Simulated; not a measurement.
**Geometry relaxation, with input and output: Cd (part 3 of 3)**

Continued. System: Cd (slab, 12 atoms in the cell). Method: DFT PBEsol, scalar-relativistic, plane waves, PAW, no spin polarisation; cutoff 420 eV, 12×6×1 k-mesh, Gaussian smearing of 0.1 eV. The structure derives from an entry of the Crystallography Open Database.

Geometry of the input (Å; fractional positions):
```
2.9442  0.0000  0.0000
0.0000  5.6103  0.0000
0.0000  0.0000  28.5987
Cd 0.0000  0.7500  0.2622
Cd 0.5000  0.2500  0.2920
Cd 0.5000  0.7500  0.3514
Cd 0.0000  0.2500  0.3811
Cd 0.0000  0.7500  0.4406
Cd 0.5000  0.2500  0.4703
Cd 0.5000  0.7500  0.5297
Cd 0.0000  0.2500  0.5594
Cd 0.0000  0.7500  0.6189
Cd 0.5000  0.2500  0.6486
Cd 0.5000  0.7500  0.7080
Cd 0.0000  0.2500  0.7378
```

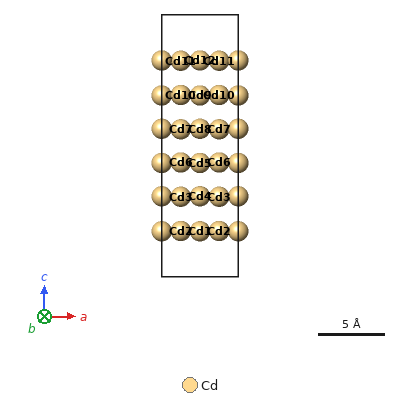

Fig. 1: The geometry at step 4 of the log (spheres-only view of the 2 × 1 repeat of the cell, with the vacuum cut short, along the b axis; atoms are numbered from 1 in the order of the input).

Output, continued:
```
  k-point 0: bands = ["-96.8482", "-96.8468", "-96.8462", "-96.8448", "-96.7704", "-96.7704", "-96.7688", "-96.7688", "-96.5627", "-96.5627", "-96.5603", "-96.5603", "-57.9432", "-57.9403", "-57.9395", "-57.9363", "-57.9176", "-57.9155", "-57.9149", "-57.9126", "-57.9082", "-57.9032", "-57.9017", "-57.8968", "-57.8612", "-57.8612", "-57.8524", "-57.8517", "-57.8500", "-57.8493", "-57.8370", "-57.8370", "-57.8261", "-57.8261", "-57.8211", "-57.8211", "-57.6596", "-57.6596", "-57.6562", "-57.6562", "-57.6494", "-57.6494", "-57.6252", "-57.6252", "-57.6109", "-57.6109", "-57.6056", "-57.6056", "-3.8593", "-3.7198", "-3.6919", "-3.6596", "-3.6065", "-3.5763", "-3.5318", "-3.4551", "-3.3786", "-3.3772", "-3.3761", "-3.3556", "-3.2592", "-3.2410", "-3.1250", "-3.1064", "-3.0914", "-3.0597", "-3.0208", "-3.0146", "-2.9730", "-2.8775", "-2.8627", "-2.8560", "-2.8547", "-2.8524", "-2.8504", "-2.7755", "-2.7449", "-2.7072", "-2.7000", "-2.6795", "-2.6440", "-2.6341", "-2.6165", "-2.6077", "-2.5824", "-2.5101", "-2.5051", "-2.4812", "-2.4811", "-2.4609", "-2.4166", "-2.3744", "-2.3604", "-2.2890", "-2.2404", "-2.2236", "-2.2186", "-2.2147", "-2.1917", "-2.1251", "-2.1198", "-2.1136", "-2.0989", "-2.0717", "-2.0355", "-2.0321", "-2.0315", "-1.9784", "-1.9088", "-1.9087", "-1.2644", "-0.1950", "1.1682", "2.9499", "3.2347", "3.2688", "3.5978", "3.9006", "4.1380", "4.2770", "4.7085", "4.9112", "5.6323", "5.9895", "6.5663", "6.6183", "7.5017", "7.8129", "8.4169", "8.4408", "9.7548", "10.0420", "11.3119", "11.3216", "11.3389", "12.5434", "12.9205", "13.2194", "13.2866", "13.5670", "13.8923", "14.5395", "14.8024", "14.9381"]
  k-point 1: bands = ["-96.8481", "-96.8469", "-96.8461", "-96.8449", "-96.7704", "-96.7704", "-96.7689", "-96.7689", "-96.5627", "-96.5627", "-96.5603", "-96.5603", "-57.9430", "-57.9405", "-57.9379", "-57.9347", "-57.9175", "-57.9165", "-57.9157", "-57.9142", "-57.9079", "-57.9036", "-57.9014", "-57.8971", "-57.8595", "-57.8595", "-57.8523", "-57.8516", "-57.8501", "-57.8495", "-57.8386", "-57.8386", "-57.8258", "-57.8258", "-57.8214", "-57.8214", "-57.6595", "-57.6595", "-57.6563", "-57.6563", "-57.6478", "-57.6478", "-57.6268", "-57.6268", "-57.6106", "-57.6106", "-57.6060", "-57.6060", "-3.8400", "-3.6997", "-3.6841", "-3.6400", "-3.5848", "-3.5293", "-3.5219", "-3.4532", "-3.3612", "-3.3584", "-3.3563", "-3.3147", "-3.2507", "-3.2316", "-3.0964", "-3.0799", "-3.0741", "-3.0603", "-3.0317", "-2.9901", "-2.9658", "-2.9015", "-2.8704", "-2.8347", "-2.8236", "-2.8235", "-2.8121", "-2.7745", "-2.7392", "-2.7384", "-2.6639", "-2.6614", "-2.6531", "-2.6508", "-2.6414", "-2.5956", "-2.5415", "-2.4997", "-2.4944", "-2.4637", "-2.4455", "-2.4448", "-2.4366", "-2.4216", "-2.4009", "-2.2859", "-2.2840", "-2.2499", "-2.2313", "-2.2277", "-2.2194", "-2.1666", "-2.1657", "-2.1593", "-2.0967", "-2.0944", "-2.0396", "-2.0282", "-1.9820", "-1.9494", "-1.9493", "-1.8811", "-1.0991", "-0.0426", "1.3123", "1.5010", "2.0021", "2.6796", "3.0745", "3.5596", "4.4589", "4.6958", "5.2777", "5.7626", "6.1423", "6.4451", "6.7021", "7.2842", "7.4490", "8.5708", "8.6365", "8.9653", "9.8849", "10.1762", "11.0872", "11.4439", "11.4549", "12.0819", "13.0510", "13.2370", "13.4227", "13.4935", "13.6936", "14.1807", "14.7039", "14.7591"]
  k-point 2: bands = ["-96.8479", "-96.8471", "-96.8458", "-96.8451", "-96.7701", "-96.7701", "-96.7691", "-96.7691", "-96.5626", "-96.5626", "-96.5604", "-96.5604", "-57.9425", "-57.9410", "-57.9334", "-57.9304", "-57.9210", "-57.9186", "-57.9170", "-57.9160", "-57.9070", "-57.9045", "-57.9005", "-57.8980", "-57.8551", "-57.8551", "-57.8519", "-57.8513", "-57.8503", "-57.8498", "-57.8430", "-57.8430", "-57.8249", "-57.8249", "-57.8223", "-57.8223", "-57.6593", "-57.6592", "-57.6566", "-57.6566", "-57.6434", "-57.6434", "-57.6312", "-57.6312", "-57.6098", "-57.6098", "-57.6068", "-57.6068", "-3.7893", "-3.6873", "-3.6457", "-3.5876", "-3.5278", "-3.5256", "-3.4703", "-3.3955", "-3.3775", "-3.3078", "-3.3030", "-3.2244", "-3.2180", "-3.1990", "-3.0760", "-3.0701", "-3.0587", "-3.0071", "-2.9809", "-2.9651", "-2.9513", "-2.9459", "-2.8996", "-2.8909", "-2.8012", "-2.7550", "-2.7397", "-2.7206", "-2.7131", "-2.7064", "-2.7059", "-2.6748", "-2.6740", "-2.6316", "-2.5648", "-2.5459", "-2.5419", "-2.5380", "-2.5177", "-2.4858", "-2.4503", "-2.4366", "-2.3999", "-2.3802", "-2.3463", "-2.3445", "-2.3444", "-2.3145", "-2.3108", "-2.2785", "-2.2742", "-2.2705", "-2.2556", "-2.2324", "-2.0837", "-2.0596", "-2.0576", "-2.0509", "-2.0177", "-1.9917", "-1.9131", "-1.3876", "-0.6233", "0.0405", "0.4054", "0.5549", "1.2650", "1.7358", "2.2022", "3.4207", "3.4466", "4.9602", "4.9779", "6.6850", "7.1039", "7.5393", "8.0143", "8.4312", "8.6763", "8.9531", "9.6896", "9.9489", "10.2679", "10.5745", "11.5164", "11.8188", "11.8417", "11.8956", "12.3198", "12.5256", "12.6104", "13.1166", "13.5222", "13.5715", "13.7322", "13.8480"]
  k-point 27: bands = ["-96.8441", "-96.8441", "-96.8439", "-96.8439", "-96.7675", "-96.7675", "-96.7668", "-96.7668", "-96.5600", "-96.5600", "-96.5581", "-96.5581", "-57.9494", "-57.9494", "-57.9493", "-57.9493", "-57.9235", "-57.9235", "-57.9233", "-57.9233", "-57.9193", "-57.9193", "-57.9193", "-57.9193", "-57.8672", "-57.8672", "-57.8665", "-57.8665", "-57.8492", "-57.8492", "-57.8482", "-57.8482", "-57.8438", "-57.8438", "-57.8433", "-57.8433", "-57.6562", "-57.6562", "-57.6538", "-57.6538", "-57.6530", "-57.6530", "-57.6517", "-57.6517", "-57.6320", "-57.6320", "-57.6307", "-57.6307", "-3.6657", "-3.6657", "-3.6656", "-3.6656", "-3.5514", "-3.5514", "-3.5514", "-3.5514", "-3.4600", "-3.4600", "-3.4594", "-3.4594", "-3.3997", "-3.3997", "-3.3993", "-3.3993", "-3.2215", "-3.2215", "-3.2203", "-3.2203", "-3.0643", "-3.0643", "-3.0630", "-3.0630", "-2.6385", "-2.6385", "-2.6385", "-2.6385", "-2.5599", "-2.5599", "-2.5594", "-2.5594", "-2.4854", "-2.4854", "-2.4851", "-2.4851", "-2.3723", "-2.3723", "-2.3705", "-2.3705", "-2.2029", "-2.2029", "-2.2029", "-2.2029", "-2.1484", "-2.1484", "-2.1478", "-2.1478", "-2.0662", "-2.0662", "-2.0659", "-2.0659", "-2.0079", "-2.0079", "-2.0073", "-2.0073", "-1.8281", "-1.8281", "-1.8270", "-1.8270", "3.9755", "3.9755", "3.9757", "3.9757", "4.3065", "4.3065", "4.3074", "4.3074", "4.9742", "4.9742", "4.9801", "4.9801", "6.7480", "6.7480", "6.7502", "6.7502", "7.6031", "7.6031", "7.6051", "7.6051", "8.8023", "8.8023", "8.8033", "8.8033", "11.0382", "11.0382", "11.0413", "11.0413", "12.3461", "12.3461", "12.3473", "12.3473", "13.7219", "13.7219", "13.7236", "13.7236"]
--- Relaxed structure (6 steps of the walk, 6 accepted, 0 SCFs on fresh bases) ---
  F+E_penalty+E_count = -98207.67212600 eV   max|allowed force component| = 5.838e-3 eV/Å
  atoms:
    - { symbol: Cd, position: [0.0, 0.75, 0.27096837805400886] }
    - { symbol: Cd, position: [0.5, 0.25, 0.27052109746705233] }
    - { symbol: Cd, position: [0.5, 0.75, 0.36396302812609144] }
    - { symbol: Cd, position: [0.0, 0.25, 0.363495590331354] }
    - { symbol: Cd, position: [0.0, 0.75, 0.4548619299829302] }
    - { symbol: Cd, position: [0.5, 0.25, 0.45439723475608607] }
    - { symbol: Cd, position: [0.5, 0.75, 0.545602767798921] }
    - { symbol: Cd, position: [0.0, 0.25, 0.54513807341398] }
    - { symbol: Cd, position: [0.0, 0.75, 0.6365044088017355] }
    - { symbol: Cd, position: [0.5, 0.25, 0.6360369724870832] }
    - { symbol: Cd, position: [0.5, 0.75, 0.7294788993799237] }
    - { symbol: Cd, position: [0.0, 0.25, 0.7290316194008336] }
```

Trajectory as extended XYZ (Å, eV, eV/Å), 6 frames, from step=1 to step=6:
```
12
Lattice="2.9442 0.0000 0.0000 0.0000 5.6103 0.0000 0.0000 0.0000 28.5987" Properties=species:S:1:pos:R:3:forces:R:3 step=1 energy=-98207.30116
Cd    0.0000    4.2077    7.5000    0.0000   0.0000  -0.0044
Cd    1.4721    1.4026    8.3499    0.0000   0.0000  -0.4163
Cd    1.4721    4.2077   10.0498    0.0000   0.0000   0.2305
Cd    0.0000    1.4026   10.8997    0.0000   0.0000   0.0032
Cd    0.0000    4.2077   12.5995    0.0000   0.0000   0.1202
Cd    1.4721    1.4026   13.4494    0.0000   0.0000  -0.0920
Cd    1.4721    4.2077   15.1493    0.0000   0.0000   0.0920
Cd    0.0000    1.4026   15.9992    0.0000   0.0000  -0.1202
Cd    0.0000    4.2077   17.6990    0.0000   0.0000  -0.0032
Cd    1.4721    1.4026   18.5490    0.0000   0.0000  -0.2305
Cd    1.4721    4.2077   20.2488    0.0000   0.0000   0.4163
Cd    0.0000    1.4026   21.0987    0.0000   0.0000   0.0044
12
Lattice="2.9442 0.0000 0.0000 0.0000 5.6103 0.0000 0.0000 0.0000 28.5987" Properties=species:S:1:pos:R:3:forces:R:3 step=2 energy=-98207.48521
Cd    0.0000    4.2077    7.5264    0.0000   0.0000   0.0639
Cd    1.4721    1.4026    8.1555    0.0000   0.0000  -0.1983
Cd    1.4721    4.2077   10.1218    0.0000   0.0000   0.1135
Cd    0.0000    1.4026   10.7923    0.0000   0.0000  -0.0835
Cd    0.0000    4.2077   12.6819    0.0000   0.0000   0.0661
Cd    1.4721    1.4026   13.3617    0.0000   0.0000  -0.0792
Cd    1.4721    4.2077   15.2370    0.0000   0.0000   0.0792
Cd    0.0000    1.4026   15.9168    0.0000   0.0000  -0.0661
Cd    0.0000    4.2077   17.8064    0.0000   0.0000   0.0835
Cd    1.4721    1.4026   18.4769    0.0000   0.0000  -0.1135
Cd    1.4721    4.2077   20.4432    0.0000   0.0000   0.1983
Cd    0.0000    1.4026   21.0724    0.0000   0.0000  -0.0639
12
Lattice="2.9442 0.0000 0.0000 0.0000 5.6103 0.0000 0.0000 0.0000 28.5987" Properties=species:S:1:pos:R:3:forces:R:3 step=3 energy=-98207.61606
Cd    0.0000    4.2077    7.6524    0.0000   0.0000  -0.0229
Cd    1.4721    1.4026    7.9614    0.0000   0.0000  -0.0918
Cd    1.4721    4.2077   10.2430    0.0000   0.0000   0.0594
Cd    0.0000    1.4026   10.6247    0.0000   0.0000  -0.0185
Cd    0.0000    4.2077   12.7949    0.0000   0.0000   0.0880
Cd    1.4721    1.4026   13.2257    0.0000   0.0000  -0.0422
Cd    1.4721    4.2077   15.3731    0.0000   0.0000   0.0422
Cd    0.0000    1.4026   15.8039    0.0000   0.0000  -0.0880
Cd    0.0000    4.2077   17.9741    0.0000   0.0000   0.0185
Cd    1.4721    1.4026   18.3558    0.0000   0.0000  -0.0594
Cd    1.4721    4.2077   20.6374    0.0000   0.0000   0.0918
Cd    0.0000    1.4026   20.9464    0.0000   0.0000   0.0229
12
Lattice="2.9442 0.0000 0.0000 0.0000 5.6103 0.0000 0.0000 0.0000 28.5987" Properties=species:S:1:pos:R:3:forces:R:3 step=4 energy=-98207.67172
Cd    0.0000    4.2077    7.7384    0.0000   0.0000   0.0011
Cd    1.4721    1.4026    7.7614    0.0000   0.0000   0.0054
Cd    1.4721    4.2077   10.3905    0.0000   0.0000   0.0031
Cd    0.0000    1.4026   10.4285    0.0000   0.0000  -0.0166
Cd    0.0000    4.2077   12.9855    0.0000   0.0000  -0.0021
Cd    1.4721    1.4026   13.0261    0.0000   0.0000  -0.0081
Cd    1.4721    4.2077   15.5726    0.0000   0.0000   0.0081
Cd    0.0000    1.4026   15.6132    0.0000   0.0000   0.0021
Cd    0.0000    4.2077   18.1702    0.0000   0.0000   0.0166
Cd    1.4721    1.4026   18.2082    0.0000   0.0000  -0.0031
Cd    1.4721    4.2077   20.8374    0.0000   0.0000  -0.0054
Cd    0.0000    1.4026   20.8604    0.0000   0.0000  -0.0011
12
Lattice="2.9442 0.0000 0.0000 0.0000 5.6103 0.0000 0.0000 0.0000 28.5987" Properties=species:S:1:pos:R:3:forces:R:3 step=5 energy=-98207.67172
Cd    0.0000    4.2077    7.7384    0.0000   0.0000   0.0011
Cd    1.4721    1.4026    7.7614    0.0000   0.0000   0.0054
Cd    1.4721    4.2077   10.3905    0.0000   0.0000   0.0031
Cd    0.0000    1.4026   10.4285    0.0000   0.0000  -0.0166
Cd    0.0000    4.2077   12.9855    0.0000   0.0000  -0.0020
Cd    1.4721    1.4026   13.0261    0.0000   0.0000  -0.0081
Cd    1.4721    4.2077   15.5726    0.0000   0.0000   0.0081
Cd    0.0000    1.4026   15.6132    0.0000   0.0000   0.0020
Cd    0.0000    4.2077   18.1702    0.0000   0.0000   0.0166
Cd    1.4721    1.4026   18.2082    0.0000   0.0000  -0.0031
Cd    1.4721    4.2077   20.8374    0.0000   0.0000  -0.0054
Cd    0.0000    1.4026   20.8604    0.0000   0.0000  -0.0011
12
Lattice="2.9442 0.0000 0.0000 0.0000 5.6103 0.0000 0.0000 0.0000 28.5987" Properties=species:S:1:pos:R:3:forces:R:3 step=6 energy=-98207.67213
Cd    0.0000    4.2077    7.7494    0.0000   0.0000   0.0002
Cd    1.4721    1.4026    7.7366    0.0000   0.0000   0.0057
Cd    1.4721    4.2077   10.4089    0.0000   0.0000  -0.0015
Cd    0.0000    1.4026   10.3955    0.0000   0.0000   0.0011
Cd    0.0000    4.2077   13.0085    0.0000   0.0000   0.0043
Cd    1.4721    1.4026   12.9952    0.0000   0.0000   0.0058
Cd    1.4721    4.2077   15.6035    0.0000   0.0000  -0.0058
Cd    0.0000    1.4026   15.5903    0.0000   0.0000  -0.0043
Cd    0.0000    4.2077   18.2032    0.0000   0.0000  -0.0011
Cd    1.4721    1.4026   18.1899    0.0000   0.0000   0.0015
Cd    1.4721    4.2077   20.8622    0.0000   0.0000  -0.0057
Cd    0.0000    1.4026   20.8494    0.0000   0.0000  -0.0002
```

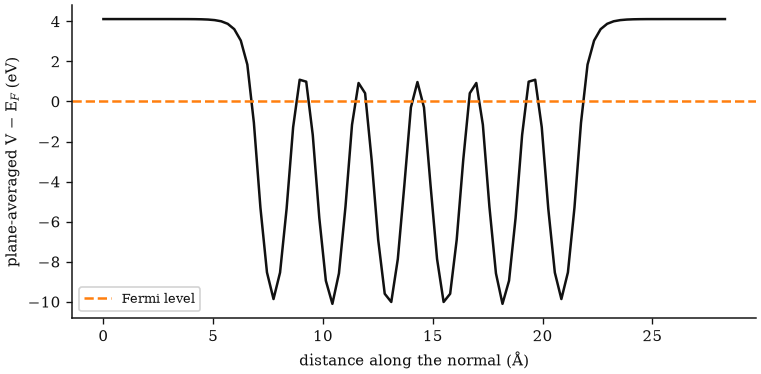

Fig. 2: Plane average of the electrostatic potential energy of an electron across the cell, from the Fermi level. The vacuum level lies 4.11 eV above the Fermi level.

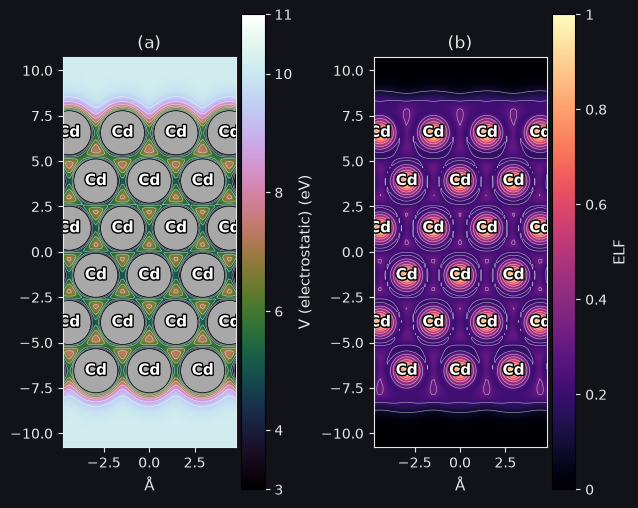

Fig. 3: (a) electrostatic potential energy of an electron; (b) electron localisation function on the (010) plane of the calculation cell, a cut from vacuum to vacuum. Grey discs, where drawn, cover atomic cores. Cd–Cd (2.94 Å): the ELF is about 0.30 at the midpoint; no localised pair between them. Cd–Cd (2.99 Å): the ELF is about 0.20 at the midpoint (no shared electron pair). Cd–Cd (3.04 Å): the ELF is about 0.20 at the midpoint; no localised pair between them. The strong features right at Cd lie inside the PAW spheres (semicore, d or f shells) and say nothing about bonding. The plotted fields are those of the smooth pseudo-waves, so they aren't physical inside the PAW spheres.

Results in brief:

- outcome: converged
- electrons treated: 240
- free energy: −98207.6721 eV
- work function, top face: 4.11 eV
- work function, bottom face: 4.11 eV
- Fermi energy: 6.038 eV
- gap on the k-point mesh: none (metallic)
- final volume: 472.39 Å³
- work function (upper face): 4.11 eV
- largest force (length of the vector) at the end: 0.006 eV/Å
- wall time: 8.8 min (CPU time 18 min)
- peak memory: 1.9 GiB

Notes:

Warnings of the run: the exchange-correlation potential is rough where the density is thin.
